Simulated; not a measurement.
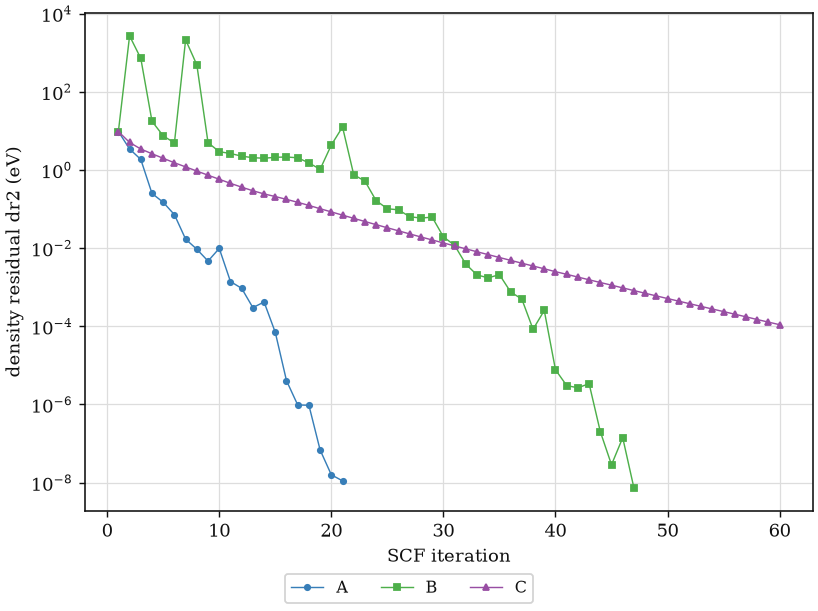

The same cell was run with different SCF settings; each curve is one run.
System: Yb5Sb3 (P6_3/mcm, 16 atoms in the cell).
Method: DFT, PBE+U, PAW, plane waves, scalar-relativistic; cutoff 420 eV, 3×3×3 k-mesh, Gaussian smearing of 0.1 eV, collinear spins, U = 6.7 eV on Yb f.

A: default SCF settings
B: Anderson, beta 1.0, history 12, no preconditioner
C: linear mixing, beta 0.2, Kerker

**Which runs converged, and in how many iterations?**

Run A converged in 21 iterations. Run B converged in 47 iterations. Run C stopped unconverged after 60 (slow but unfinished convergence).

**Which is quickest by iteration count?**

Run A (default SCF settings), with 21 against 47 for the next.

The converged runs agree in energy within 1 meV per atom.

Timing: 3 timed runs behind this (inputs of 16 atoms; 1 unconverged or failed) lasted 3.6 to 7.2 min of wall time each, on 2 threads (processor not recorded). The program was a development build.
